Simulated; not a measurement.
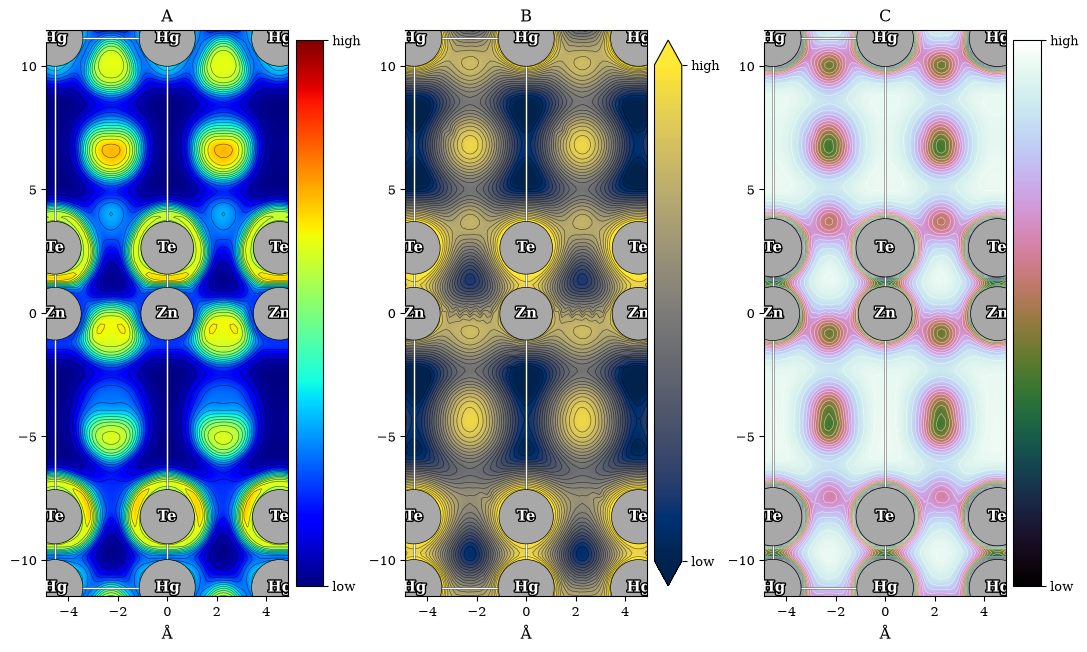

ZnHgTe$_{2}$: 3 fields on the (100) plane of the conventional cell, with unlabelled colour scales. Grey discs cover the atomic cores.

Space group R3m; a cell that goes back to a database of computed crystals (as listed there, or changed since), not necessarily the ambient phase.

The calculation used an electronic-structure code, Kohn-Sham DFT of a periodic cell, PBE, built-in PAW.

```
Hg Te Zn
1.0
     4.55008    0.00000    0.00000
    -2.27504    3.94049    0.00000
     0.00000    0.00000   22.24092
Hg Te Zn
3 6 3
Cartesian
  0.0000 0.0000 0.0211
  2.2751 1.3135 7.4347
  0.0000 2.6270 14.8483
  0.0000 2.6270 6.3645
  0.0000 0.0000 13.7782
  2.2751 1.3135 21.1918
  0.0000 0.0000 2.8913
  2.2751 1.3135 10.3049
  0.0000 2.6270 17.7184
  0.0000 2.6270 3.6971
  0.0000 0.0000 11.1107
  2.2751 1.3135 18.5245
```

> The panels show electron localisation function, electrostatic potential energy of an electron and valence pseudo-density in some order. Assign them.

Panel A: electron localisation function. Panel B: valence pseudo-density. Panel C: electrostatic potential energy of an electron (low next to the atoms, rising into the space between them). From the grid: Zn–Te (2.67 Å): ρ is about 0.4 e/Å³ halfway, with its minimum of 0.35 e/Å³ about 1.1 Å from Zn; the ELF peaks at about 0.70 between the atoms.

Time and hardware: the PBE single point behind this (4 atoms in its input) took 15 s on 2 threads of Arm Neoverse V2, with a peak memory of 0.49 GiB. The command was `dft run input.yaml --threads 2 --pin off --max-ram 5120MiB --backend cpu --events-out ev --progress --plain --runs-dir out`. The host was shared with other jobs. The program was a development build.
